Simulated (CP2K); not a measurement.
Single-point calculation of HBr

The run: single-point calculation of HBr (4 atoms in the cell). Method and program: DFT, PBE, Gaussian and plane waves, basis DZVP-MOLOPT-SR-GTH, GTH potentials (CP2K 2026.2).

The structure derives from an entry of the Crystallography Open Database. The geometry comes from this level: r2scan-rvv10 (a point of a series of volumes). It belongs to a series of runs on one base structure; here: volume +12%.

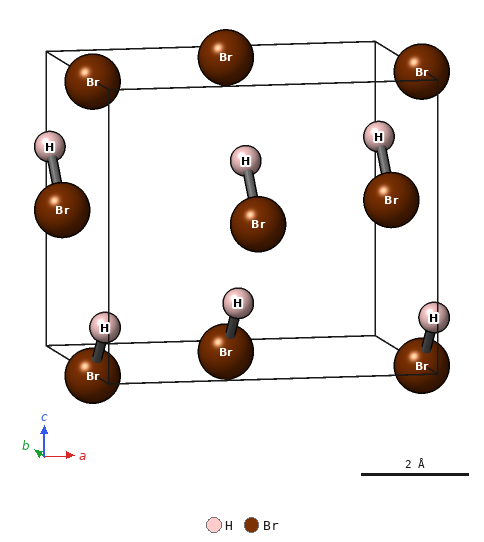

**Figure 1.** The input geometry (ball-and-stick view of the cell 2 times as large as that of the calculation, set on its symmetry axes, seen slightly off an axis; bonded neighbours outside the cell are drawn too). Near neighbours in the crystal (not all of them lie inside the picture): H has 1 Br at 1.51 Å; Br has 1 H at 1.51 Å.

## Input
```
&GLOBAL
 PROJECT run
 RUN_TYPE ENERGY_FORCE
 PRINT_LEVEL LOW
&END GLOBAL
&FORCE_EVAL
 METHOD QS
 STRESS_TENSOR ANALYTICAL
 &DFT
  BASIS_SET_FILE_NAME BASIS_MOLOPT
  POTENTIAL_FILE_NAME GTH_POTENTIALS
  &QS
   EXTRAPOLATION USE_GUESS
  &END QS
  &MGRID
   CUTOFF 350
   REL_CUTOFF 50
  &END MGRID
  &XC
   &XC_FUNCTIONAL PBE
   &END XC_FUNCTIONAL
  &END XC
  &KPOINTS
   SCHEME MONKHORST-PACK 5 5 5
   SYMMETRY F
   FULL_GRID F
  &END KPOINTS
  &SCF
   ADDED_MOS 10
   EPS_SCF 1e-6
   MAX_SCF 80
   &DIAGONALIZATION
   &END DIAGONALIZATION
   &MIXING
    METHOD BROYDEN_MIXING
    ALPHA 0.3
   &END MIXING
   &SMEAR
    METHOD FERMI_DIRAC
    ELECTRONIC_TEMPERATURE [K] 232
   &END SMEAR
   &PRINT
    &ITERATION_INFO
    &END ITERATION_INFO
   &END PRINT
  &END SCF
 &END DFT
 &SUBSYS
  &CELL
   A 4.17583124 0.00000000 0.00000000
   B 0.64903031 4.12508499 0.00000000
   C -0.00000000 -0.00000000 5.59001241
  &END CELL
  &COORD
   SCALED
   H 0.94009644 0.05990356 0.18433869
   H 0.05990356 0.94009644 0.68433869
   Br 0.74271335 0.25728665 -0.00533869
   Br 0.25728665 0.74271335 0.49466131
  &END COORD
  &KIND H
   BASIS_SET DZVP-MOLOPT-SR-GTH
   POTENTIAL GTH-PBE
  &END KIND
  &KIND Br
   BASIS_SET DZVP-MOLOPT-SR-GTH
   POTENTIAL GTH-PBE
  &END KIND
 &END SUBSYS
 &PRINT
  &STRESS_TENSOR
  &END STRESS_TENSOR
  &FORCES
  &END FORCES
 &END PRINT
&END FORCE_EVAL
```

Launched with:
```bash
cp2k.psmp -i run.inp
```

## Output
```
_gyifv

 CP2K| version string:                                       CP2K version 2026.2
 CP2K|            -lib tblite libvori libbqb
 CP2K| Input file name                                                   run.inp

 GLOBAL| Force Environment number                                              1
 GLOBAL| Cholesky decomposition library                                ScaLAPACK
 GLOBAL| Direct generalized diagonalization requested                          F
 GLOBAL| Matrix multiplication library                                 ScaLAPACK

 GENERATE|  Preliminary Number of Bonds generated:                             0
 GENERATE|  Achieved consistency in connectivity generation.

 *******************************************************************************
 *******************************************************************************
 **                                                                           **
 **     #####                         ##              ##                      **
 **    ##   ##            ##          ##              ##                      **
 **   ##     ##                       ##            ######                    **
 **   ##     ##  ##   ##  ##   #####  ##  ##   ####   ##    #####    #####    **
 **   ##     ##  ##   ##  ##  ##      ## ##   ##      ##   ##   ##  ##   ##   **
 **   ##  ## ##  ##   ##  ##  ##      ####     ###    ##   ######   ######    **
 **    ##  ###   ##   ##  ##  ##      ## ##      ##   ##   ##       ##        **
 **     #######   #####   ##   #####  ##  ##  ####    ##    #####   ##        **
 **           ##                                                    ##        **
 **                                                                           **
 **                                                ... make the atoms dance   **
 **                                                                           **
 **                      J. Chem. Phys. 152, 194103 (2020)                    **
 **                                                                           **
 *******************************************************************************

 TOTAL NUMBERS AND MAXIMUM NUMBERS

  Total number of            - Atomic kinds:                                   2
                             - Atoms:                                          4
                             - Shell sets:                                     4
                             - Shells:                                        16
                             - Primitive Cartesian functions:                 18
                             - Cartesian basis functions:                     38
                             - Spherical basis functions:                     36

  Maximum angular momentum of- Orbital basis functions:                        2
                             - Local part of the GTH pseudopotential:          2
                             - Non-local part of the GTH pseudopotential:      4

 SCF PARAMETERS         Density guess:                                    ATOMIC
                        --------------------------------------------------------
                        max_scf:                                              80
                        max_scf_history:                                       0
                        max_diis:                                              4
                        --------------------------------------------------------
                        eps_scf:                                        1.00E-06
                        eps_scf_history:                                0.00E+00
                        eps_diis:                                       1.00E-01
                        eps_eigval:                                     1.00E-05
                        --------------------------------------------------------
                        level_shift [a.u.]:                             0.000000
                        added MOs                                        10    0
                        --------------------------------------------------------
                        Mixing method:                            BROYDEN_MIXING
                                                charge density mixing in g-space
                        --------------------------------------------------------
                        Smear method:                                FERMI_DIRAC
                        Electronic temperature [K]:                        232.0
                        Electronic temperature [a.u.]:                  7.35E-04
                        Accuracy threshold:                             1.00E-10
                        --------------------------------------------------------
                        No outer SCF

 Extrapolation method: initial_guess

 Number of electrons:                                                         16
 Number of occupied orbitals:                                                  8
 Number of molecular orbitals:                                                18

 Number of orbital functions:                                                 36
 Number of independent orbital functions:                                     36

 SCF WAVEFUNCTION OPTIMIZATION

  ------------------------------------------------------------------------------
     1 NoMix/Diag. 0.30E+00    0.3     0.70002172       -27.7764461931 -2.78E+01
     2 Broy./Diag. 0.30E+00    0.3     0.07117517       -27.9529815735 -1.77E-01
     3 Broy./Diag. 0.30E+00    0.3     0.07397091       -28.0454623843 -9.25E-02
     4 Broy./Diag. 0.30E+00    0.3     0.00886419       -28.0791168088 -3.37E-02
     5 Broy./Diag. 0.30E+00    0.3     0.00084876       -28.0277416333  5.14E-02
     6 Broy./Diag. 0.30E+00    0.3     0.00039829       -28.0236177863  4.12E-03
     7 Broy./Diag. 0.30E+00    0.3     0.00010777       -28.0239977755 -3.80E-04
     8 Broy./Diag. 0.30E+00    0.3     0.00012440       -28.0251328006 -1.14E-03
     9 Broy./Diag. 0.30E+00    0.3     0.00001779       -28.0255364619 -4.04E-04
    10 Broy./Diag. 0.30E+00    0.3     0.00001481       -28.0254283977  1.08E-04
    11 Broy./Diag. 0.30E+00    0.3     0.00000538       -28.0253502203  7.82E-05
    12 Broy./Diag. 0.30E+00    0.3     0.00000156       -28.0253233386  2.69E-05
    13 Broy./Diag. 0.30E+00    0.3     0.00000011       -28.0253184579  4.88E-06

  *** SCF run converged in    13 steps ***

  Electronic density on regular grids:        -15.9999999999        0.0000000001
  Core density on regular grids:               15.9999999977       -0.0000000023
  Total charge density on r-space grids:       -0.0000000023
  Total charge density g-space grids:          -0.0000000023

  Overlap energy of the core charge distribution:               0.00000060409454
  Self energy of the core charge distribution:                -58.11152710541891
  Core Hamiltonian energy:                                     13.22795048311486
  Hartree energy:                                              22.70527611492847
  Exchange-correlation energy:                                 -5.84701855465895
  Electronic entropic energy:                                  -0.00000000000000
  Fermi energy:                                                 0.04954921775670

  Total energy:                                               -28.02531845794000
  Total energy (extrapolated to T->0):                        -28.02531845794000

 ENERGY| Total FORCE_EVAL ( QS ) energy [hartree]            -28.025320108868453

 FORCES| Atomic forces [hartree/bohr]
 FORCES|   Atom     x               y               z               |f|
 FORCES|      1 -4.19675212E-03  4.90868742E-03 -6.30148004E-03   9.02311427E-03
 FORCES|      2  4.19675236E-03 -4.90868752E-03 -6.30148021E-03   9.02311457E-03
 FORCES|      3  6.80206903E-03 -7.95596876E-03  6.30326474E-03   1.22187040E-02
 FORCES|      4 -6.80206927E-03  7.95596887E-03  6.30326506E-03   1.22187044E-02
 FORCES| Sum    -1.70474745E-13 -1.39832590E-13  3.56955005E-06
 FORCES| Total atomic force                                       3.56955005E-06

 STRESS| Analytical stress tensor [bar]
 STRESS|                        x                   y                   z
 STRESS|      x       -2.83608988295E+03   1.11273977025E+04   3.47046596249E-05
 STRESS|      y        1.11273977025E+04  -6.33760601713E+03  -5.24821161852E-05
 STRESS|      z        3.47046596249E-05  -5.24821161852E-05  -1.51758006737E+04
 STRESS| 1/3 Trace                                            -8.11649885792E+03
 STRESS| Determinant                                           1.60628200498E+12

 STRESS| Eigenvectors and eigenvalues of the analytical stress tensor [bar]
 STRESS|                        1                   2                   3
 STRESS| Eigenvalues  -1.58511336992E+04  -1.51758006737E+04   6.67743779912E+03
 STRESS|      x          -0.649836297460      0.000000060354      0.760074198025
 STRESS|      y           0.760074198025     -0.000000070048      0.649836297460
 STRESS|      z           0.000000092462      1.000000000000     -0.000000000354
```

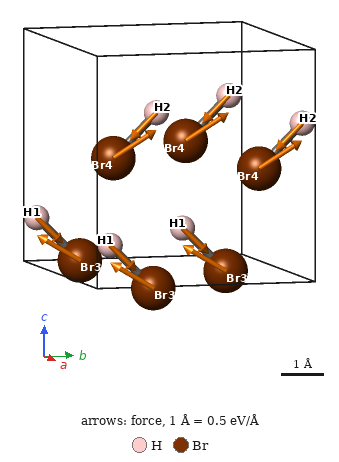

**Figure 2.** Forces on the atoms as orange arrows (ball-and-stick view of the cell 2 times as large as that of the calculation, set on its symmetry axes, seen slightly off an axis; atoms are numbered from 1 in the order of the input). The largest act on Br3, Br4 (0.63 eV/Å); H1, H2 (0.46 eV/Å). The geometry is not a stationary point of this energy.

## Results in brief

- outcome: converged
- space group (tolerance 0.01 Å): Cmc2₁ (36)
- free energy: −762.6078 eV
- pressure: −0.81 GPa
- largest force (length of the vector): 0.628 eV/Å
- hardware: 2 threads of Arm Neoverse V1, 24 GiB of memory available, shared host
- wall time: 5.1 s (CPU time 8.8 s)
- peak memory: 0.23 GiB
